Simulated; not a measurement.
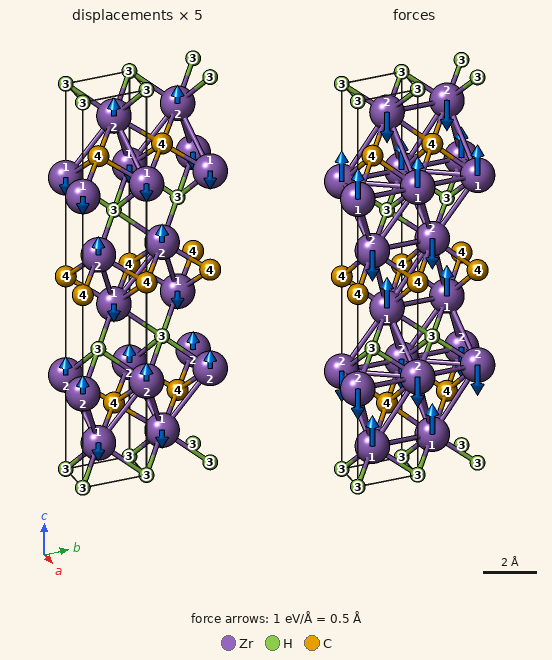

Left: a symmetric starting cell of Zr$_{2}$HC (made from another compound by putting Zr in place of Ti), with blue arrows for the displacements applied to it (without the part that the change of the cell carries along). Right: the displaced structure with the computed forces. Besides, the cell is strained by 0.0 % along c and −6.0 % across it (volume −11.6 %). Style: ball-and-stick. Shown: the conventional cell (3 times the calculation's cell), repeated 1 × 2 × 1 with one cell outlined, slightly off an axis. Lengths and directions refer to the drawn axes.

The calculation used DFT PBEsol, scalar-relativistic, plane waves, PAW. Settings: plane-wave cutoff 420 eV; k-point mesh 18 × 18 × 18; occupations gaussian; smearing width 0.1 eV; no spin polarisation.

Where do the forces point?

Answer. The Zr atoms are displaced by 0.15 Å relative to the cell: Zr1 0.15 Å along −c. No relaxation follows. The starting cell wasn't computed here and needn't be at equilibrium, so the pressure needn't be due to the change alone. The pressure is 49.7 GPa (not all of it need come from the change, since the unchanged cell can be under pressure at this level too). The principal stresses (compression positive) are 42.5 GPa along c and 53.3 GPa across it. The largest forces, 2.4 eV/Å, act on Zr1 and Zr2; on Zr1 it points along +c. The forces point straight back along the displacements (cosine −1.00). Among the bonded contacts that change: Zr–Zr 3.264 → 2.959 Å, Zr–Zr 3.227 → 3.034 Å, H–Zr 2.295 → 2.119 Å, Zr–Zr 2.973 → 3.145 Å. The space group stays R-3m (No. 166).

Run time: the PBEsol single point behind this (4 atoms in its input) took 21 s (wall time) on one thread (processor not recorded). The program was a development build.
